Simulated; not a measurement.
MoTe2: geometry relaxation (part 1 of 3)

MoTe2 (slab, 6 atoms in the cell), computed with DFT PBE+D3(BJ), scalar-relativistic, plane waves, PAW, PAW set soft_1, no spin polarisation.

The structure derives from an entry of the Crystallography Open Database. The input holds or restrains some coordinates.

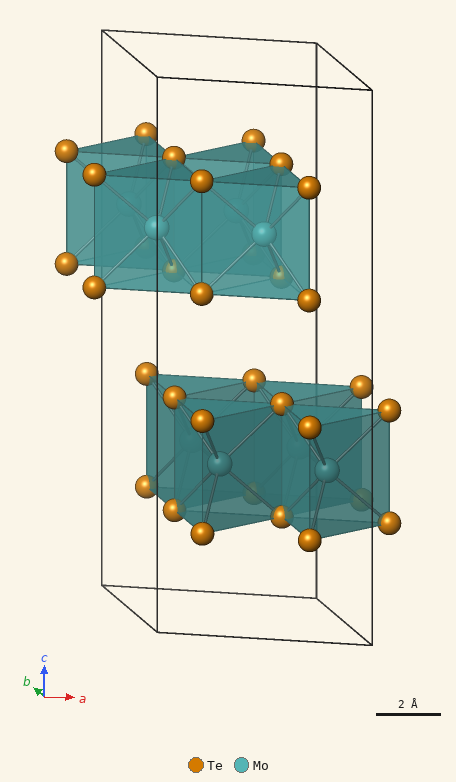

Fig. 1: The structure as given in the input (polyhedral view of the 2 × 2 repeat of the cell, with the vacuum cut short, seen slightly off an axis; polyhedra are completed across the faces of the cell). An atom can appear more than once, as a periodic image.

Summary

- outcome: converged under the restraints of the input
- electrons treated: 92
- free energy: −37836.6387 eV
- vacuum level above the Fermi level, top face: 4.27 eV
- vacuum level above the Fermi level, bottom face: 4.27 eV
- Fermi energy: 5.488 eV
- gap on the k-point mesh: 1.04 eV
- final volume: 263.34 Å³
- vacuum level above the Fermi level (upper face): 4.27 eV
- largest force (length of the vector) at the end, held atoms and coordinates included: 0.082 eV/Å
- hardware: 1 thread of Intel Xeon (Sapphire Rapids), 32 GiB of memory available, shared host
- wall time: 5.1 min
- peak memory: 0.78 GiB

The input
```yaml
crystal:
  lattice:
    - [3.5038817003, 0.0, 0.0]
    - [-1.7519408501, 3.0344505643, 0.0]
    - [0.0, 0.0, 24.767719909]
  atoms:
    - { symbol: Te, position: [0.3333333333, 0.6666666667, 0.1816881011] }
    - { symbol: Mo, position: [0.6666666667, 0.3333333333, 0.2550123525] }
    - { symbol: Te, position: [0.3333333333, 0.6666666667, 0.3283368177] }
    - { symbol: Te, position: [0.5, 1.3333333333, 0.4746335819] }
    - { symbol: Mo, position: [0.1666666667, 1.6666666667, 0.547952652] }
    - { symbol: Te, position: [0.5, 1.3333333333, 0.6212759809] }
basis:
  ecutwfc: 420
kpoints:
  mp_grid: { grid: [9, 9, 1] }
hamiltonian:
  xc: pbe
  pseudopotentials: { kind: paw, paw: { folder: soft_1 } }
  dispersion: d3bj
scf:
  occupations: { method: gaussian, width: 0.05 }
output:
  forces: true
  eigenvalues: true
relax:
  adjacent_minimum: "off"
  f_tol: 0.003
  max_steps: 20
  constraints: [{ site: 0 }, { sites: [1, 2, 3, 4, 5], fix: xy }]
efield:
  axis: 3
  dipole_correction: true
  ramp_width: 0.04
```

Launch command:
```bash
dft run input.yaml --threads 1 --pin off --max-ram 3072MiB --backend cpu --events-out ev --progress --plain --runs-dir out
```

Log
```
Engine: dft, x86_64-unknown-linux-gnu
Pseudopotentials: kind: paw
Pseudopotential: Te, paw, valence charge 16, recommended cutoff 420 eV (normal), [file]
Pseudopotential: Mo, paw, valence charge 14, recommended cutoff 420 eV (normal), [file]
Functional definition: PBE
  parameter kappa = 0.804
  parameter beta = 0.06672455060314922
  exchange = pbe_x(kappa = kappa, mu = beta*pi^2/3)
  correlation = pbe_c(beta = beta)
Crystal: 6 atoms, lattice volume = 263.339 Å³
Basis set: ecut = 420 eV, 5141 PW (Γ), exchange–correlation on 48×48×360 points (8 copies of the dense FFT grid, shifted against one another)
Bands: 56, of which v1, the nominal top of the filled ones, is band 46 counted from 1 (45 counted from 0)
Symmetry: 1 space group operations
Space group: P1 (ITA 1), of the structure as read, at distance tolerance 6.4e-5 Å
k-points: 41 of 81 (time reversal used)
Non-local potential: Te, projectors of the file, l = 0: 2, l = 1: 2, l = 2: 2, l = 3: 1
Non-local potential: Mo, projectors of the file, l = 0: 3, l = 1: 2, l = 2: 2, l = 3: 1
PAW form: soft (Blöchl's): semilocal exchange-correlation on the pseudo side does not see the compensation charge
PAW one-centre angular grid: Te, 590 points (default); XC on 64 Gauss nodes
PAW one-centre angular grid: Mo, 590 points (default); XC on 64 Gauss nodes
Initial density: superposition of atomic densities (neutral atoms: chi_scale 0, normalization atom)
Initial wavefunctions: pseudopotential atomic-orbital guess
Functional: x = pbe(κ = 0.804, μ = 0.2195149727645171), c = pbe(β = 0.06672455060314922)
SCF iter   1: F=—  HF=-37837.888311 eV  |F-HF|=—  |Δ(HF+E_count)|=         —  Δρ=3.68e-2  dr2=4.83e0  ethr=3.10e-3  p=0.000 e·Å  D=4.10e-8 V/Å  ΔV_dip=-0.00 eV  dr2_dipole=8.08e-10  V_vac-E_F(+/−)=4.97/4.97 eV  ⟨swp⟩=11.4  Hψ=10755  notcnv=0
efield: sawtooth ramp at fractional position 0.8815 (placed from the atoms, in the widest stretch of the axis that holds none; the zero of the levels goes with the place), width 0.0400; the density the first Hamiltonian is built on has a dipole p = 0.000 e·Å; the dipole correction subtracts the counter field D = 4.10e-8 V/Å, which shifts the + side's vacuum level by -0.00 eV against the − side's; the planar-averaged density in the ramp window peaks in size at 2.9e-7 e/Å³
preconditioner: auto → Resta (q_TF=auto, 2.290 Å⁻¹)  ε∞=4.2  [insulator: Δε(μ)=1.168 eV  Ē_g=7.691 eV  σ=0.050 eV  W_gap=1.00  n_scr=60 (ndim 8)  ℏωp=13.7 eV  f_vac=0.415  D(μ)=0.00/eV (n_scr^D=0)  ε∞_Penn≈4.2  vacuum switching on, ρ_ref=4.3e-3 e/Å³]
SCF iter   2: F=—  HF=-37837.005897 eV  |F-HF|=—  |Δ(HF+E_count)|=   8.82e-1  Δρ=1.64e-2  dr2=2.90e0  ethr=3.10e-3  p=-0.000 e·Å  D=-8.18e-7 V/Å  ΔV_dip=0.00 eV  dr2_dipole=1.27e-9  V_vac-E_F(+/−)=5.39/5.39 eV  ⟨swp⟩=3.0  Hψ=4216  notcnv=0  defer=120
SCF iter   3: F=—  HF=-37836.713172 eV  |F-HF|=—  |Δ(HF+E_count)|=   2.93e-1  Δρ=1.19e-2  dr2=4.49e-1  ethr=3.10e-3  p=0.000 e·Å  D=2.16e-6 V/Å  ΔV_dip=-0.00 eV  dr2_dipole=1.23e-9  V_vac-E_F(+/−)=4.59/4.59 eV  ⟨swp⟩=2.7  Hψ=2963  notcnv=0  defer=120
SCF iter   4: F=—  HF=-37836.639369 eV  |F-HF|=—  |Δ(HF+E_count)|=   7.38e-2  Δρ=5.03e-3  dr2=8.21e-2  ethr=4.88e-4  p=-0.000 e·Å  D=-7.00e-6 V/Å  ΔV_dip=0.00 eV  dr2_dipole=2.59e-8  V_vac-E_F(+/−)=4.49/4.49 eV  ⟨swp⟩=2.0  Hψ=3100  notcnv=0  defer=120
SCF iter   5: F=—  HF=-37836.624311 eV  |F-HF|=—  |Δ(HF+E_count)|=   1.51e-2  Δρ=1.00e-3  dr2=5.28e-3  ethr=8.92e-5  p=0.000 e·Å  D=4.52e-5 V/Å  ΔV_dip=-0.00 eV  dr2_dipole=2.78e-7  V_vac-E_F(+/−)=4.33/4.33 eV  ⟨swp⟩=2.0  Hψ=3111  notcnv=0  defer=120
SCF iter   6: F=—  HF=-37836.624152 eV  |F-HF|=—  |Δ(HF+E_count)|=   1.60e-4  Δρ=3.86e-4  dr2=4.88e-3  ethr=5.74e-6  p=-0.000 e·Å  D=-5.97e-5 V/Å  ΔV_dip=0.00 eV  dr2_dipole=7.83e-7  V_vac-E_F(+/−)=4.32/4.32 eV  ⟨swp⟩=2.2  Hψ=2930  notcnv=0  defer=120
SCF iter   7: F=—  HF=-37836.623933 eV  |F-HF|=—  |Δ(HF+E_count)|=   2.18e-4  Δρ=1.56e-4  dr2=1.47e-4  ethr=5.31e-6  p=0.000 e·Å  D=8.98e-6 V/Å  ΔV_dip=-0.00 eV  dr2_dipole=3.67e-9  V_vac-E_F(+/−)=4.28/4.28 eV  ⟨swp⟩=2.0  Hψ=2404  notcnv=0  defer=120
SCF iter   8: F=—  HF=-37836.623972 eV  |F-HF|=—  |Δ(HF+E_count)|=   3.90e-5  Δρ=7.46e-5  dr2=2.40e-5  ethr=1.60e-7  p=-0.000 e·Å  D=-2.54e-5 V/Å  ΔV_dip=0.00 eV  dr2_dipole=1.78e-7  V_vac-E_F(+/−)=4.26/4.26 eV  ⟨swp⟩=2.9  Hψ=3469  notcnv=0  defer=120
SCF iter   9: F=—  HF=-37836.623971 eV  |F-HF|=—  |Δ(HF+E_count)|=   1.33e-6  Δρ=2.71e-5  dr2=5.92e-6  ethr=2.61e-8  p=0.000 e·Å  D=7.50e-5 V/Å  ΔV_dip=-0.00 eV  dr2_dipole=9.25e-7  V_vac-E_F(+/−)=4.25/4.26 eV  ⟨swp⟩=2.0  Hψ=2818  notcnv=0  defer=120
SCF iter  10: F=—  HF=-37836.623971 eV  |F-HF|=—  |Δ(HF+E_count)|=   3.44e-7  Δρ=1.55e-5  dr2=2.03e-6  ethr=6.43e-9  p=-0.000 e·Å  D=-3.39e-5 V/Å  ΔV_dip=0.00 eV  dr2_dipole=3.03e-7  V_vac-E_F(+/−)=4.25/4.25 eV  ⟨swp⟩=2.0  Hψ=2709  notcnv=0  defer=120
SCF iter  11: F=—  HF=-37836.623971 eV  |F-HF|=—  |Δ(HF+E_count)|=   1.22e-7  Δρ=6.64e-6  dr2=2.67e-7  ethr=2.20e-9  p=-0.000 e·Å  D=-7.65e-6 V/Å  ΔV_dip=0.00 eV  dr2_dipole=3.26e-8  V_vac-E_F(+/−)=4.25/4.25 eV  ⟨swp⟩=1.8  Hψ=2464  notcnv=0  defer=120
iter 12 did not close the SCF: its close was put off until two iterations running show no level that it waits for move by more than its bar (scf_convergence_deferred on its scf_iter line)
SCF iter  12: F=-37836.623971 eV  HF=-37836.623971 eV  |F-HF|=2.34e-8  |Δ(HF+E_count)|=  1.89e-10  Δρ=1.76e-6  dr2=3.04e-8  ethr=2.45e-10  p=0.000 e·Å  D=9.30e-6 V/Å  ΔV_dip=-0.00 eV  dr2_dipole=1.94e-9  V_vac-E_F(+/−)=4.25/4.25 eV  ⟨swp⟩=14.9  Hψ=10141  notcnv=0
iter 13 did not close the SCF: its close was put off until two iterations running show no level that it waits for move by more than its bar (scf_convergence_deferred on its scf_iter line)
SCF iter  13: F=-37836.623971 eV  HF=-37836.623971 eV  |F-HF|=2.72e-8  |Δ(HF+E_count)|=   2.12e-9  Δρ=1.20e-6  dr2=2.04e-8  ethr=3.30e-11  p=-0.000 e·Å  D=-1.83e-6 V/Å  ΔV_dip=0.00 eV  dr2_dipole=8.76e-9  V_vac-E_F(+/−)=4.25/4.25 eV  ⟨swp⟩=2.0  Hψ=6158  notcnv=0
SCF iter  14: F=-37836.623971 eV  HF=-37836.623971 eV  |F-HF|=5.02e-10  |Δ(HF+E_count)|=   1.99e-9  Δρ=3.12e-7  dr2=7.20e-10  ethr=2.21e-11  p=0.000 e·Å  D=4.82e-6 V/Å  ΔV_dip=-0.00 eV  dr2_dipole=1.27e-10  V_vac-E_F(+/−)=4.25/4.25 eV  ⟨swp⟩=2.5  Hψ=6056  notcnv=0
SCF 1 converged in 14 iterations: F = -37836.623971 eV  dr2 = 7.20e-10
  greatest PAW one-centre occupation: 0.999 electrons in one spin orbital (limit 2), on the Mo atom at site 4 (counted from 0), in its partial waves of l = 0
relax step   1: F+E_penalty+E_count = -37836.62397059 eV  Δ(F+E_penalty+E_count) = +0.000e0 eV  max|allowed force component| = 9.041e-2 eV/Å  Δτ_max = 0.0000 Å  (14 SCF iters, dr2 threshold 2.25e-7 eV, accepted)
Initial density: handed on by an earlier stage of this run
Initial wavefunctions: those handed on with the density
iter 1 solved again at ethr=1.89e-4 eV; its pass at ethr=3.10e-3 eV (dr2=1.74e-1 eV) is discarded
SCF iter   1: F=—  HF=-37836.657833 eV  |F-HF|=—  |Δ(HF+E_count)|=         —  Δρ=8.61e-3  dr2=1.74e-1  ethr=1.89e-4  p=0.000 e·Å  D=5.05e-6 V/Å  ΔV_dip=-0.00 eV  dr2_dipole=4.21e-3  V_vac-E_F(+/−)=4.25/4.25 eV  ⟨swp⟩=1.6  Hψ=8845  notcnv=0  defer=116
efield: sawtooth ramp at fractional position 0.8815 (handed on by an earlier solve), width 0.0400; the density the first Hamiltonian is built on has a dipole p = 0.000 e·Å; the dipole correction subtracts the counter field D = 5.05e-6 V/Å, which shifts the + side's vacuum level by -0.00 eV against the − side's; the planar-averaged density in the ramp window peaks in size at 1.2e-6 e/Å³
preconditioner: auto → Resta (q_TF=auto, 2.290 Å⁻¹)  ε∞=4.5  [insulator: Δε(μ)=0.987 eV  Ē_g=7.290 eV  σ=0.050 eV  W_gap=1.00  n_scr=60 (ndim 8)  ℏωp=13.7 eV  f_vac=0.429  D(μ)=0.00/eV (n_scr^D=0)  ε∞_Penn≈4.5  vacuum switching on, ρ_ref=3.9e-3 e/Å³]
SCF iter   2: F=—  HF=-37836.635750 eV  |F-HF|=—  |Δ(HF+E_count)|=   2.21e-2  Δρ=4.61e-3  dr2=5.60e-2  ethr=1.89e-4  p=0.012 e·Å  D=8.00e-3 V/Å  ΔV_dip=-0.20 eV  dr2_dipole=4.19e-3  V_vac-E_F(+/−)=4.11/4.31 eV  ⟨swp⟩=2.1  Hψ=2796  notcnv=0  defer=116
SCF iter   3: F=—  HF=-37836.632496 eV  |F-HF|=—  |Δ(HF+E_count)|=   3.25e-3  Δρ=2.75e-3  dr2=3.90e-2  ethr=6.09e-5  p=-0.004 e·Å  D=-2.54e-3 V/Å  ΔV_dip=0.06 eV  dr2_dipole=4.35e-3  V_vac-E_F(+/−)=4.26/4.20 eV  ⟨swp⟩=2.2  Hψ=3336  notcnv=0  defer=116
SCF iter   4: F=—  HF=-37836.629428 eV  |F-HF|=—  |Δ(HF+E_count)|=   3.07e-3  Δρ=5.98e-4  dr2=2.43e-3  ethr=4.24e-5  p=0.002 e·Å  D=1.57e-3 V/Å  ΔV_dip=-0.04 eV  dr2_dipole=1.96e-4  V_vac-E_F(+/−)=4.24/4.27 eV  ⟨swp⟩=1.9  Hψ=2732  notcnv=0  defer=116
SCF iter   5: F=—  HF=-37836.629359 eV  |F-HF|=—  |Δ(HF+E_count)|=   6.87e-5  Δρ=3.24e-4  dr2=1.06e-3  ethr=2.65e-6  p=0.000 e·Å  D=1.24e-4 V/Å  ΔV_dip=-0.00 eV  dr2_dipole=2.01e-5  V_vac-E_F(+/−)=4.24/4.24 eV  ⟨swp⟩=2.1  Hψ=2735  notcnv=0  defer=120
SCF iter   6: F=—  HF=-37836.629317 eV  |F-HF|=—  |Δ(HF+E_count)|=   4.26e-5  Δρ=1.44e-4  dr2=2.06e-4  ethr=1.15e-6  p=0.000 e·Å  D=1.01e-4 V/Å  ΔV_dip=-0.00 eV  dr2_dipole=2.29e-8  V_vac-E_F(+/−)=4.24/4.25 eV  ⟨swp⟩=1.8  Hψ=2445  notcnv=0  defer=120
SCF iter   7: F=—  HF=-37836.629348 eV  |F-HF|=—  |Δ(HF+E_count)|=   3.13e-5  Δρ=7.35e-5  dr2=4.43e-5  ethr=2.24e-7  p=-0.000 e·Å  D=-1.77e-4 V/Å  ΔV_dip=0.00 eV  dr2_dipole=1.21e-6  V_vac-E_F(+/−)=4.26/4.25 eV  ⟨swp⟩=2.0  Hψ=2822  notcnv=0  defer=120
SCF iter   8: F=—  HF=-37836.629347 eV  |F-HF|=—  |Δ(HF+E_count)|=   1.12e-6  Δρ=1.80e-5  dr2=2.61e-6  ethr=4.81e-8  p=-0.000 e·Å  D=-2.52e-4 V/Å  ΔV_dip=0.01 eV  dr2_dipole=1.99e-8  V_vac-E_F(+/−)=4.26/4.25 eV  ⟨swp⟩=2.0  Hψ=2654  notcnv=0  defer=120
SCF iter   9: F=—  HF=-37836.629347 eV  |F-HF|=—  |Δ(HF+E_count)|=   4.17e-7  Δρ=8.84e-6  dr2=9.77e-7  ethr=2.84e-9  p=-0.001 e·Å  D=-4.03e-4 V/Å  ΔV_dip=0.01 eV  dr2_dipole=2.63e-7  V_vac-E_F(+/−)=4.26/4.25 eV  ⟨swp⟩=2.1  Hψ=2828  notcnv=0  defer=120
SCF iter  10: F=-37836.629347 eV  HF=-37836.629347 eV  |F-HF|=1.60e-7  |Δ(HF+E_count)|=   5.94e-8  Δρ=3.77e-6  dr2=1.58e-7  ethr=5.55e-10  p=-0.001 e·Å  D=-3.69e-4 V/Å  ΔV_dip=0.01 eV  dr2_dipole=4.85e-8  V_vac-E_F(+/−)=4.26/4.25 eV  ⟨swp⟩=13.6  Hψ=9424  notcnv=0
SCF 2 converged in 10 iterations: F = -37836.629347 eV  dr2 = 1.58e-7
relax step   2: F+E_penalty+E_count = -37836.62934689 eV  Δ(F+E_penalty+E_count) = -5.376e-3 eV  max|allowed force component| = 2.865e-1 eV/Å  Δτ_max = 0.1947 Å  (10 SCF iters, dr2 threshold 5.11e-7 eV, accepted)
```
